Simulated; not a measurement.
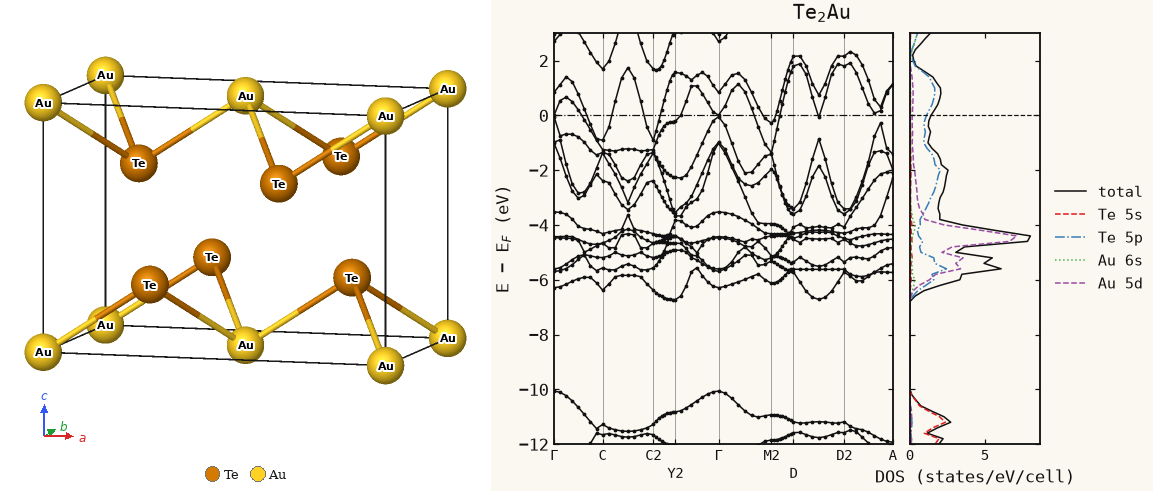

Band structure and density of states of Te$_{2}$Au, space group C2/m, 3 atoms in the cell, beside the structure. Method: DFT, PBE, all-electron LAPW, scalar-relativistic, no spin polarisation, 10×10×7 k mesh. Energies are counted from the Fermi level. The path runs straight from each named point to the next. The partial curves are projected on atomic shells.

A metal: 2 bands cross the Fermi level along this path. At D the nearest levels lie 3.41 eV below and 1.80 eV above the Fermi level. The density of states at the Fermi level is about 1.4 per eV and cell (mean within 0.25 eV), or 0.48 per atom. By projected weight, the states within 0.3 eV of the Fermi level are Te 5p (85 %) and Au 5d (10 %).

Spin-orbit coupling is left out, which matters for Au.

Timing: the run behind this (3 atoms in its input) needed 77 s (wall time) on one thread (processor not recorded). The program was a development build.
